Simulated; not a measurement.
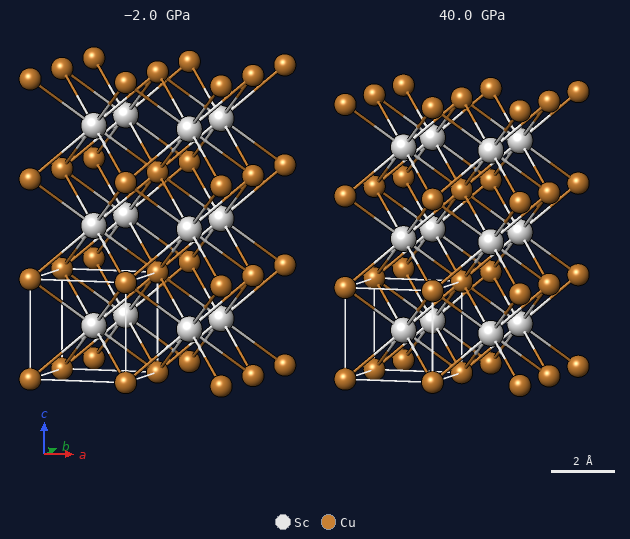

A crystal of ScCu (set up in Pm-3m), relaxed (cell and atoms) at several target pressures. The picture shows the first and the last member. The picture is a ball-and-stick view of the cell of the calculation, repeated 2 × 2 × 3 with one cell outlined, seen slightly off an axis.

Computed with an electronic-structure code: DFT PBEsol, scalar-relativistic, plane waves, PAW. Settings: plane-wave cutoff 420 eV; k-point mesh 14 × 14 × 14; occupations gaussian; smearing width 0.1 eV; no spin polarisation; cell and atoms relaxed; force threshold 0.008 eV/Å.

| pressure (GPa) | volume (Å³/atom) | a (Å) |
| --- | --- | --- |
| −2.0 | 16.882 | 3.232 |
| 0.0 | 16.529 | 3.209 |
| 2.0 | ? | ? |
| 5.0 | 15.792 | 3.161 |
| 10.0 | 15.183 | 3.120 |
| 20.0 | 14.242 | 3.054 |
| 40.0 | 12.933 | 2.957 |

> Estimate the missing row from the others, and compare with the calculation.

Murnaghan's form V = V₀(1 + B′P/B₀)^(−1/B′), with V₀ = 16.529 Å³ from the row at zero pressure, fits the other rows with B₀ = 100 GPa and B′ = 3.68 (largest miss 0.014 Å³). At 2.0 GPa it gives 16.529 × (1 + 3.68 × 2.0/100)^(−1/3.68) = 16.213 Å³ per atom. The calculation gives 16.213 Å³/atom (a = 3.189 Å). The estimate is right to the digits shown. From the first member to the last: Sc–Sc 3.232 → 2.957 Å, Cu–Sc 2.799 → 2.561 Å.

The whole series:

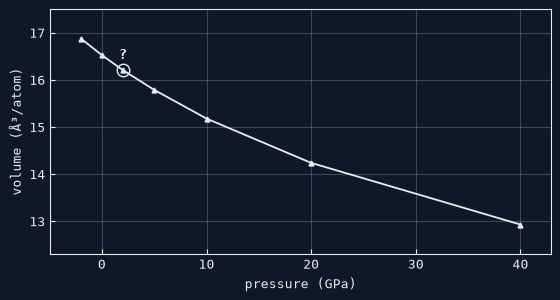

Cost: 7 of the runs behind this (inputs of 2 atoms) took 8.1 to 15 s of wall time each (median 13 s), on 1 to 2 threads of Intel Xeon Platinum 8259CL (Skylake/Cascade Lake), where recorded. For example: PBEsol cell relaxation, 13 s on 2 threads. Some hosts were shared with other jobs. The program was a development build.
